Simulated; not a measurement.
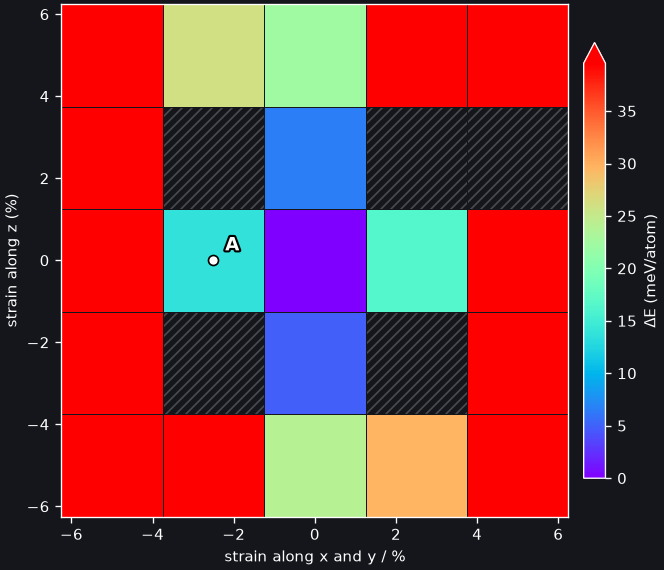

MgZnO₂ (P3m1, No. 156; 4 atoms in the cell). The cell is strained homogeneously, by one strain along x and y and another along z, with fractional coordinates fixed (x along [1 0 0], z along [0 0 1] of the conventional cell). Coordinates scanned: (1) strain along x and y; (2) strain along z. The scan uses a 5 × 5 grid. At 5 points there is no value. Points are written as (first, second). Energies: meV/atom, counted from the lowest grid point. The reference cell is the one listed in the database, not relaxed at this level. Theory: DFT PBE, scalar-relativistic, plane waves, PAW. Settings: cutoff 420 eV, k-mesh 9×9×6 in the order of the run's cell vectors, gaussian smearing 0.05 eV, no spin polarisation.

Drawn: one coloured cell a grid point, one colour for all values above the top of the scale, hatched blanks where no value was computed, the point A.

Is A at rest? If not, where is it pushed?

Answer. A, at (−2.5 %, 0.0 %), is not a stationary point. The computed force is 13 meV/atom for each 1 % towards larger values of strain along x and y and 1.6 meV/atom for each 1 % towards larger values of strain along z.
